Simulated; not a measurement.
LaSiPt

```
CELL_PARAMETERS angstrom
4.27557 0.00000 0.00000
0.00000 4.27557 0.00000
0.00000 0.00000 14.59242
ATOMIC_POSITIONS crystal
La 0.00000 0.00000 0.07992
La 0.50000 0.50000 0.57992
La 0.00000 0.50000 0.32992
La 0.50000 0.00000 0.82992
Si 0.00000 0.00000 0.49953
Si 0.50000 0.50000 0.99953
Si 0.50000 0.00000 0.24953
Si 0.00000 0.50000 0.74953
Pt 0.50000 0.50000 0.16755
Pt 0.00000 0.00000 0.66755
Pt 0.50000 0.00000 0.41755
Pt 0.00000 0.50000 0.91755
```

Space group I4₁md; a cell that goes back to a database of computed crystals (as listed there, or changed since), not necessarily the ambient phase.

The calculation used an electronic-structure code, DFT r2SCAN, scalar-relativistic, plane waves, PAW.

### Predict the valence pseudo-density and electron localisation function between the atoms.

Si–Pt (2.45 Å): ρ is about 0.57 e/Å³ halfway; the ELF peaks at about 0.75 in the valence shell of Si, 0.9 Å from its nucleus, and is about 0.45 at the midpoint.
La–Si (3.24 Å): ρ at the midpoint is about 0.15 e/Å³; the ELF peaks at about 0.65 in the valence shell of Si, 1.0 Å from its nucleus, and drops to about 0.10 between the two atoms.
La–Pt (3.28 Å): ρ at the midpoint is about 0.17 e/Å³; the ELF is about 0.20 at the midpoint; no shared electron pair shows on this line.

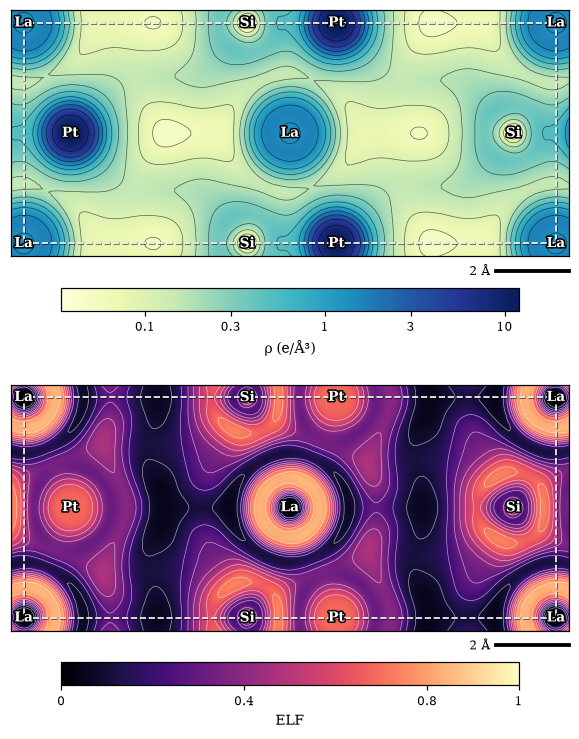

Computed valence pseudo-density and electron localisation function on the (110) plane of the conventional cell, in this order. 

The r2SCAN cell relaxation behind this (6 atoms in its input) took 7.1 min (wall time) on 4 threads of Arm Neoverse N1, with a peak memory of 1.4 GiB. The command was `dft run input.yaml --threads 4 --pin off --max-ram 10240MiB --backend cpu --events-out ev --progress --plain --runs-dir out`. The host was shared with other jobs. The program was a development build.
